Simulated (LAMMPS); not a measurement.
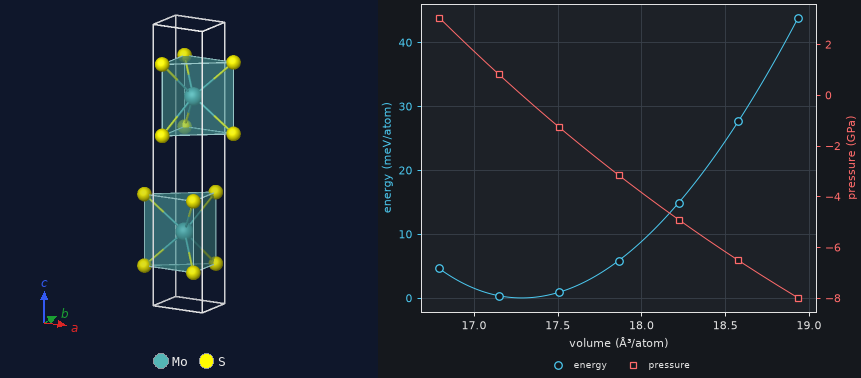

Method: interatomic potential or force field; energies at scaled volumes of the given cell, shape and fractions fixed unless a setting frees them, counted from the fit's minimum, third-order Birch-Murnaghan fit (LAMMPS 22 Jul 2025 update 4).

```csv
setting,value
method,Stillinger-Weber
potentials,tmd.sw.mod
```

Cell as given: a = 3.169 Å, b = 3.169 Å, c = 12.324 Å, α = 90.00°, β = 90.00°, γ = 120.00°; 6 atoms.

Figure. Energy and pressure against volume for MoS₂, space group P6_3/mmc (No. 194). The conventional cell is drawn beside the plot.

A third-order Birch–Murnaghan fit gives V0 = 17.29 Å³/atom, B0 = 101 GPa and B′ = 3.0. The energy is 4.61 meV/atom at volume 16.79 Å³/atom and 43.86 meV/atom at 18.94 Å³/atom; the lowest computed point is at volume 17.15 Å³/atom (0.34 meV/atom). The pressure falls from 3.05 GPa at volume 16.79 Å³/atom to −8.00 GPa at 18.94 Å³/atom, and changes sign near 17.29 Å³/atom.

Note: made for monolayers no interlayer binding; the atomic fractions, and in a volume scan the shape, are frozen while scaling, which makes layered, chain and framework solids too stiff.

The LAMMPS run behind this needed 0.19 s of wall time on one thread of Intel Xeon 6975P-C (Granite Rapids). Launch command: `lmp -in in.lammps -log none -nocite`. The host was shared with other jobs, which can slow a run.
